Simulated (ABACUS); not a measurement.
**Electronic-structure run, with input and output: AlP (part 2 of 2)**

AlP (F-43m, 2 atoms in the cell); Kohn-Sham DFT of a periodic cell, PBE, unnamed-code NC PBE, no spin polarisation (ABACUS 3.10.1); cutoff 1360.57 eV, 7×7×7 k-mesh, fermi-dirac of 0.05 eV. The structure derives from an entry of the Crystallography Open Database.

The program's output, continued
```
----------------------------------------------------------
 E_KohnSham     -26.2340872428       -356.9330683308
 E_Harris       -26.2340864589       -356.9330576661
 E_Fermi        0.4350856748         5.9196442958
----------------------------------------------------------

 LCAO ALGORITHM --------------- ION=   1  ELEC=   9--------------------------------

 Density error is 1.10894713525e-07
----------------------------------------------------------
     Energy           Rydberg                 eV
----------------------------------------------------------
 E_KohnSham     -26.2340872428       -356.9330683308
 E_Harris       -26.2340869145       -356.9330638650
 E_Fermi        0.4350857194         5.9196449022
----------------------------------------------------------

 LCAO ALGORITHM --------------- ION=   1  ELEC=  10--------------------------------

 Density error is 2.57821763466e-08
----------------------------------------------------------
     Energy           Rydberg                 eV
----------------------------------------------------------
 E_KohnSham     -26.2340872428       -356.9330683308
 E_KS(sigma->0) -26.2340872427       -356.9330683298
 E_Harris       -26.2340871673       -356.9330673040
 E_band         0.3640549017         4.9532210476
 E_one_elec     3.3958481208         46.2028839860
 E_Hartree      1.8337502654         24.9494523186
 E_xc           -13.9949751206       -190.4114050082
 E_Ewald        -17.4687105083       -237.6739996254
 E_entropy(-TS) -0.0000000001        -0.0000000018
 E_descf        0.0000000000         0.0000000000
 E_exx          0.0000000000         0.0000000000
 E_Fermi        0.4350857343         5.9196451049
----------------------------------------------------------

 charge density convergence is achieved
 final etot is -356.93306833 eV
 EFERMI = 5.9196451049 eV

 STATE ENERGY(eV) AND OCCUPATIONS    NSPIN == 1
 1/20 kpoint (Cartesian) = 0.0000 0.0000 0.0000 (1158 pws)
       1       -6.44043     0.00583090
       2        5.07454     0.00583090
       3        5.07454     0.00583090
       4        5.07454     0.00583090
       5        8.40484    1.51232e-24
       6        9.64485    2.56441e-35
       7        9.64485    2.56441e-35
       8        9.64485    2.56441e-35
       9        13.9193    1.91241e-72
      10        13.9193    1.91241e-72
      11        15.4396    1.19169e-85
      12        17.3822        0.00000
      13        17.3822        0.00000
      14        17.3822        0.00000

 2/20 kpoint (Cartesian) = 0.026208 0.026208 0.026208 (1165 pws)
       1       -6.23221      0.0466472
       2        3.57492      0.0466472
       3        4.88707      0.0466472
       4        4.88707      0.0466472
       5        8.78221    6.38099e-27
       6        9.99605    1.82659e-37
       7        9.99605    1.82659e-37
       8        10.4203    3.77361e-41
       9        13.3606    1.08956e-66
      10        13.3606    1.08956e-66
      11        16.0962        0.00000
      12        17.0496        0.00000
      13        18.8383        0.00000
      14        18.8383        0.00000

 3/20 kpoint (Cartesian) = 0.052415 0.052415 0.052415 (1163 pws)
       1       -5.61779      0.0466472
       2        1.36555      0.0466472
       3        4.55180      0.0466472
       4        4.55180      0.0466472
       5        8.29108    1.17703e-22
       6        10.2123    2.41797e-39
       7        10.2123    2.41797e-39
       8        12.5444    1.34070e-59
       9        13.6982    1.27406e-69
      10        13.6982    1.27406e-69
      11        15.3994    2.13006e-84
      12        19.6262        0.00000
      13        21.1876        0.00000
      14        21.1876        0.00000

 4/20 kpoint (Cartesian) = 0.078623 0.078623 0.078623 (1165 pws)
       1       -4.90666      0.0466472
       2      -0.225117      0.0466472
       3        4.33656      0.0466472
       4        4.33656      0.0466472
       5        7.94905    1.10059e-19
       6        9.95011    4.57727e-37
       7        9.95011    4.57727e-37
       8        13.3725    8.59785e-67
       9        15.6880    6.63507e-87
      10        15.6880    6.63507e-87
      11        16.4187        0.00000
      12        18.8296        0.00000
      13        18.8296        0.00000
      14        19.9738        0.00000

 5/20 kpoint (Cartesian) = 0.0000 0.0000 0.052415 (1158 pws)
       1       -6.15772      0.0349854
       2        3.71543      0.0349854
       3        4.48609      0.0349854
       4        4.48609      0.0349854
       5        8.88275    6.40760e-28
       6        9.66751    9.77971e-35
       7        10.6467    3.05772e-43
       8        10.6467    3.05772e-43
       9        12.3427    5.67335e-58
      10        14.3122    4.43947e-75
      11        16.8256        0.00000
      12        18.0046        0.00000
      13        18.0046        0.00000
      14        18.5395        0.00000

 6/20 kpoint (Cartesian) = 0.026208 0.078623 0.026208 (1157 pws)
       1       -5.66769       0.139942
       2        2.01073       0.139942
       3        4.07414       0.139942
       4        4.08042       0.139942
       5        8.67861    1.52019e-25
       6        10.0014    4.92071e-37
       7        10.8095    4.71005e-44
       8        11.2543    6.45616e-48
       9        13.5009    1.97509e-67
      10        14.7114    6.05525e-78
      11        16.8727        0.00000
      12        19.0412        0.00000
      13        19.6650        0.00000
      14        21.1308        0.00000

[... levels at 14 further k points ...]

 correction force for each atom along direction 1 is 0.0173023
 correction force for each atom along direction 2 is 0.00794333
 correction force for each atom along direction 3 is 0.00868196
------------------------------------------------------------------------------------------
 TOTAL-FORCE (eV/Angstrom)
------------------------------------------------------------------------------------------
                        P1         0.0000000000         0.0000000000         0.0000000000
                       Al1         0.0000000000         0.0000000000         0.0000000000
------------------------------------------------------------------------------------------

----------------------------------------------------------------
 TOTAL-STRESS (KBAR)
----------------------------------------------------------------
        28.5570505302        -0.0000000000        -0.0000000000
        -0.0000000000        28.5570505302        -0.0000000000
        -0.0000000000         0.0000000000        28.5570505302
----------------------------------------------------------------
 TOTAL-PRESSURE: 28.557051 KBAR

 --------------------------------------------
 !FINAL_ETOT_IS -356.9330683307553613 eV
 --------------------------------------------
```

Standard output
```
ABACUS v3.10.1

               Atomic-orbital Based Ab-initio Computation at UStc

 UNIFORM GRID DIM        : 48 * 48 * 48
 UNIFORM GRID DIM(BIG)   : 12 * 12 * 12
 ---------------------------------------------------------
 Self-consistent calculations for electrons
 ---------------------------------------------------------
 SPIN    KPOINTS         PROCESSORS  THREADS     NBASE
 1       20              4           4           58
 ---------------------------------------------------------
 Use Systematically Improvable Atomic bases
 ---------------------------------------------------------
 ELEMENT ORBITALS        NBASE       NATOM       XC
 P       3s3p2d1f-7au    29          1
 Al      3s3p2d1f-8au    29          1
 ---------------------------------------------------------
 Initial plane wave basis and FFT box
 ---------------------------------------------------------
 -------------------------------------------
 SELF-CONSISTENT :
 -------------------------------------------
 START CHARGE      : atomic
 ITER       ETOT/eV          EDIFF/eV         DRHO
 GE1     -3.56730056e+02   0.00000000e+00   1.7280e-01
 GE2     -3.56925990e+02  -1.95933617e-01   4.9927e-02
 GE3     -3.56932613e+02  -6.62367718e-03   1.5557e-02
 GE4     -3.56933054e+02  -4.40801518e-04   1.8568e-03
 GE5     -3.56933068e+02  -1.39156169e-05   2.2723e-04
 GE6     -3.56933068e+02  -3.98528873e-07   4.0072e-05
 GE7     -3.56933068e+02  -2.39079408e-08   7.9131e-06
 GE8     -3.56933068e+02  -6.89094402e-10   3.5543e-07
 GE9     -3.56933068e+02  -6.28382942e-13   1.1089e-07
 GE10    -3.56933068e+02  -3.62528620e-12   2.5782e-08
----------------------------------------------------------------
 TOTAL-STRESS (KBAR)
----------------------------------------------------------------
        28.5570505302        -0.0000000000        -0.0000000000
        -0.0000000000        28.5570505302        -0.0000000000
        -0.0000000000         0.0000000000        28.5570505302
----------------------------------------------------------------
 TOTAL-PRESSURE: 28.557051 KBAR
```

File mulliken.txt
```
 0
CALCULATE THE MULLIkEN ANALYSIS FOR EACH ATOM
 Total charge:	8
Decomposed Mulliken populations
0                              Zeta of P              Spin 1
s                                      0              1.8394
s                                      1              0.0181
s                                      2             -0.0072
SUM OVER M+Zeta                                       1.8503

pz                                     0              0.9111
px                                     0              0.9211
py                                     0              0.9572
SUM OVER M                                            2.7894
pz                                     1             -0.0355
px                                     1             -0.0273
py                                     1             -0.0144
SUM OVER M                                           -0.0773
pz                                     2             -0.0075
px                                     2             -0.0018
py                                     2             -0.0031
SUM OVER M                                           -0.0123
SUM OVER M+Zeta                                       2.6998

dz^2                                   0              0.0282
dxz                                    0              0.0319
dyz                                    0              0.0314
dx^2-y^2                               0              0.0156
dxy                                    0              0.0380
SUM OVER M                                            0.1451
dz^2                                   1              0.0062
dxz                                    1             -0.0113
dyz                                    1             -0.0102
dx^2-y^2                               1              0.0061
dxy                                    1             -0.0152
SUM OVER M                                           -0.0243
SUM OVER M+Zeta                                       0.1208

fz^3                                   0              0.0026
fxz^2                                  0              0.0062
fyz^2                                  0              0.0072
fzx^2-zy^2                             0              0.0082
fxyz                                   0              0.0029
fx^3-3*xy^2                            0              0.0038
f3yx^2-y^3                             0              0.0058
SUM OVER M                                            0.0366
SUM OVER M+Zeta                                       0.0366

SUM OVER M+Zeta+L                                     4.7074

Total Charge on atom:                  P              4.7074


1                             Zeta of Al              Spin 1
s                                      0              1.2539
s                                      1              0.0187
s                                      2              0.0038
SUM OVER M+Zeta                                       1.2764

pz                                     0              0.3712
px                                     0              0.3848
py                                     0              0.4086
SUM OVER M                                            1.1645
pz                                     1             -0.0225
px                                     1             -0.0180
py                                     1             -0.0078
SUM OVER M                                           -0.0483
pz                                     2              0.0034
px                                     2              0.0006
py                                     2              0.0005
SUM OVER M                                            0.0045
SUM OVER M+Zeta                                       1.1207

dz^2                                   0              0.1216
dxz                                    0              0.1764
dyz                                    0              0.1667
dx^2-y^2                               0              0.0742
dxy                                    0              0.1790
SUM OVER M                                            0.7179
dz^2                                   1              0.0160
dxz                                    1             -0.0227
dyz                                    1             -0.0098
dx^2-y^2                               1              0.0103
dxy                                    1             -0.0247
SUM OVER M                                           -0.0308
SUM OVER M+Zeta                                       0.6870

fz^3                                   0              0.0242
fxz^2                                  0              0.0309
fyz^2                                  0              0.0353
fzx^2-zy^2                             0              0.0356
fxyz                                   0              0.0178
fx^3-3*xy^2                            0              0.0248
f3yx^2-y^3                             0              0.0398
SUM OVER M                                            0.2084
SUM OVER M+Zeta                                       0.2084

SUM OVER M+Zeta+L                                     3.2926

Total Charge on atom:                 Al              3.2926
```

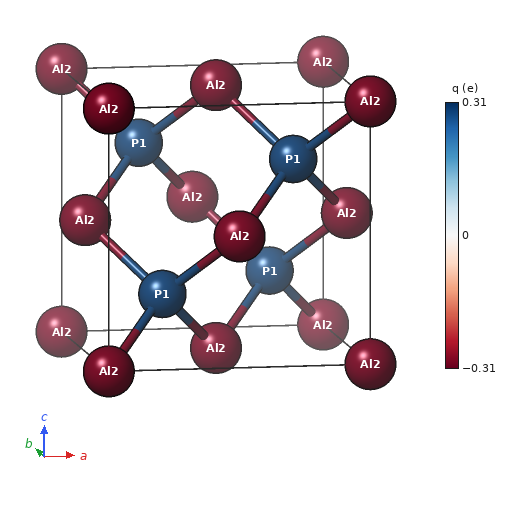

Fig. 1: Mulliken charges, as the colour of each atom (ball-and-stick view of the cell 4 times as large as that of the calculation, set on its symmetry axes, seen slightly off an axis; atoms are numbered from 1 in the order of the input). By element: P +0.29 and Al −0.29 e.

The run was set up as follows.

The input
```python
"""ABACUS run from a structure file: ASE reads it, the script writes STRU, KPT and INPUT."""
import re
import subprocess
from ase.io import read
from ase.units import Bohr

atoms = read("AlP.xyz")
atoms = atoms[(-atoms.numbers).argsort(kind="stable")]  # ABACUS lists atoms element by element
pseudo = {'P': 'P.upf', 'Al': 'Al.upf'}
orbital = {'P': 'P_confined-atom_7au_3s3p2d1f.orb', 'Al': 'Al_confined-atom_8au_3s3p2d1f.orb'}
magmoms = None
kmesh = [7, 7, 7]
params = {
    'suffix': 'AlP',
    'calculation': 'scf',
    'basis_type': 'lcao',
    'pseudo_dir': './',
    'orbital_dir': './',
    'symmetry': 1,
    'dft_functional': 'pbe',
    'ecutwfc': 100,
    'pseudo_rcut': 10,
    'nspin': 1,
    'nbands': 14,
    'ks_solver': 'genelpa',
    'smearing_method': 'fd',
    'smearing_sigma': 0.00367493,
    'scf_thr': 1e-07,
    'scf_nmax': 100,
    'mixing_type': 'broyden',
    'mixing_beta': 0.7,
    'cal_force': 1,
    'cal_stress': 1,
    'out_mul': 1,
    'out_chg': 1,
}

symbols = atoms.get_chemical_symbols()
elements = list(dict.fromkeys(symbols))
lines = ["ATOMIC_SPECIES"] + [f"{e} {atoms.get_masses()[symbols.index(e)]:.4f} {pseudo[e]}" for e in elements]
if orbital:
    lines += ["", "NUMERICAL_ORBITAL"] + [orbital[e] for e in elements]
lines += ["", "LATTICE_CONSTANT", f"{1 / Bohr:.10f}", "", "LATTICE_VECTORS"]
lines += [" ".join(f"{x:.10f}" for x in v) for v in atoms.cell]
lines += ["", "ATOMIC_POSITIONS", "Direct"]
for e in elements:
    lines += ["", e, "0.0", str(symbols.count(e))]
    for i, p in enumerate(atoms.get_scaled_positions(wrap=False)):
        if symbols[i] == e:
            mag = "" if magmoms is None else " mag " + " ".join(str(x) for x in (magmoms[i] if isinstance(magmoms[i], list) else [magmoms[i]]))
            lines.append(" ".join(f"{x:.10f}" for x in p) + " 1 1 1" + mag)
open("STRU", "w").write("\n".join(lines) + "\n")
open("KPT", "w").write("K_POINTS\n0\nGamma\n%d %d %d 0 0 0\n" % tuple(kmesh))
open("INPUT", "w").write("INPUT_PARAMETERS\n" + "".join(f"{k:<20s}{v}\n" for k, v in params.items()))

done = subprocess.run(['mpirun', '-np', '4', 'abacus'])
if done.returncode:
    raise SystemExit(done.returncode)
log = open("OUT.AlP/running_scf.log").read()
print("final energy (eV):", re.findall(r"FINAL_ETOT_IS (\S+)", log))
```

File AlP.xyz
```
2
Lattice="0.0000000000 2.7255000000 2.7255000000 2.7255000000 0.0000000000 2.7255000000 2.7255000000 2.7255000000 0.0000000000" Properties=species:S:1:pos:R:3 pbc="T T T"
P      4.0882500000      4.0882500000      4.0882500000
Al     0.0000000000      0.0000000000      0.0000000000
```

File INPUT
```
INPUT_PARAMETERS
suffix              AlP
calculation         scf
basis_type          lcao
pseudo_dir          ./
orbital_dir         ./
symmetry            1
dft_functional      pbe
ecutwfc             100
pseudo_rcut         10
nspin               1
nbands              14
ks_solver           genelpa
smearing_method     fd
smearing_sigma      0.00367493
scf_thr             1e-07
scf_nmax            100
mixing_type         broyden
mixing_beta         0.7
cal_force           1
cal_stress          1
out_mul             1
out_chg             1
```

File STRU
```
ATOMIC_SPECIES
P 30.9738 P.upf
Al 26.9815 Al.upf

NUMERICAL_ORBITAL
P_confined-atom_7au_3s3p2d1f.orb
Al_confined-atom_8au_3s3p2d1f.orb

LATTICE_CONSTANT
1.8897261258

LATTICE_VECTORS
0.0000000000 2.7255000000 2.7255000000
2.7255000000 0.0000000000 2.7255000000
2.7255000000 2.7255000000 0.0000000000

ATOMIC_POSITIONS
Direct

P
0.0
1
0.7500000000 0.7500000000 0.7500000000 1 1 1

Al
0.0
1
0.0000000000 0.0000000000 -0.0000000000 1 1 1
```

File KPT
```
K_POINTS
0
Gamma
7 7 7 0 0 0
```

Launch command:
```bash
OMP_NUM_THREADS=1 python run_abacus.py > log
```

Summary

| quantity | value |
| --- | --- |
| outcome | converged |
| space group (tolerance 0.01 Å) | F-43m (216) |
| electrons treated | 8 |
| free energy | −356.9331 eV |
| Fermi energy of the self-consistent step | 5.920 eV |
| gap on the k-point mesh | 1.71 eV |
| pressure | 2.86 GPa |
| largest force (length of the vector) | under 0.001 eV/Å |
| hardware | 4 threads of Intel Xeon (Granite Rapids), 16 GiB of memory available, shared host |

Remarks

Points of doubt noted for this run: home made orbitals.
